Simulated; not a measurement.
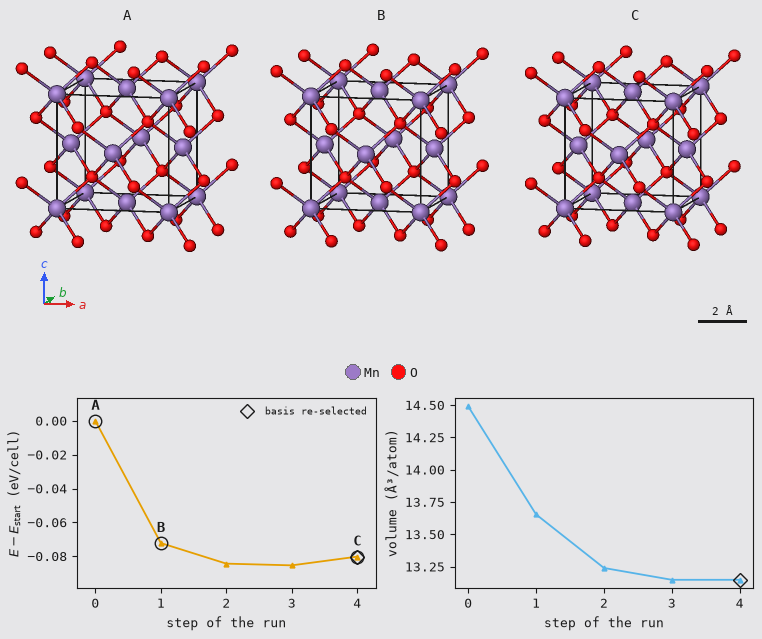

Frames of a relaxation of solid MnO (a generated structure, set up in F-43m) (coarse preliminary run), marked on the history of the run. The picture is a ball-and-stick view of the conventional cell (4 times the calculation's cell), seen slightly off an axis. Lengths and directions refer to the drawn axes.

Case: S → O on all its sites, cell and atoms relaxed.

Theory: DFT PBEsol, scalar-relativistic, plane waves, PAW.

The input:
```yaml
crystal:
  lattice:
    - [0.0, 2.4379458194, 2.4379458194]
    - [2.4379458194, 0.0, 2.4379458194]
    - [2.4379458194, 2.4379458194, 0.0]
  atoms:
    - { symbol: Mn, position: [0.0, 0.0, 0.0], spin: 4.42 }
    - { symbol: O, position: [0.75, 0.75, 0.75], spin: 0.22 }
basis:
  ecutwfc: 420
kpoints:
  mp_grid: { grid: [8, 8, 8] }
hamiltonian:
  xc: pbesol
scf:
  occupations: { method: gaussian, width: 0.1 }
output:
  forces: true
  stress: true
  eigenvalues: true
  populations: true
magnetization:
  spin_polarized: true
relax:
  adjacent_minimum: "off"
  f_tol: 0.05
  max_steps: 60
  cell: { stress_tol: 0.5 }
```

Command:
```bash
dft run input.yaml --threads 1 --pin off --max-ram 2560MiB --backend cpu --events-out ev --progress --plain --runs-dir out
```

What happens along the run?

The energy falls by 80.2 meV per cell of the calculation in 3 accepted moves (4 points after the start). All forces vanish by symmetry, so only the cell relaxes. Pressure: −9.33 GPa at the start and −0.45 GPa at the end. The SCF was repeated once at an unchanged geometry on a basis and grid sized afresh for the cell, which shifted the energy by 5.2 meV per cell of the calculation at most. The atoms keep their places relative to the cell (all moves are under 0.005 Å). The volume changes by −9.3 %, with a = b = c 4.876 → 4.721 Å (−3.2 %). Near-neighbour distances that change, for instance: Mn1–O2 2.111 → 2.044 Å. The space group stays F-43m (No. 216). The run took 17 s on 1 thread of Arm Neoverse V1 (shared host), peak memory 0.31 GiB. Energy changes below include the shifts from bases selected anew. From step 0 to 1: volume −5.8 %, energy −72.2 meV per cell of the calculation. From step 1 to 4: volume −3.7 %, energy −8.0 meV per cell of the calculation.

```tsv
step	E − E(0), meV/atom	pressure, GPa	volume, Å³/atom	note
0	0.00	-9.33	14.490	
1	-36.09	-3.28	13.655	
2	-42.17	-0.61	13.240	
3	-42.68	-0.12	13.149	
4	-40.10	-0.45	13.149	same geometry, new basis
```
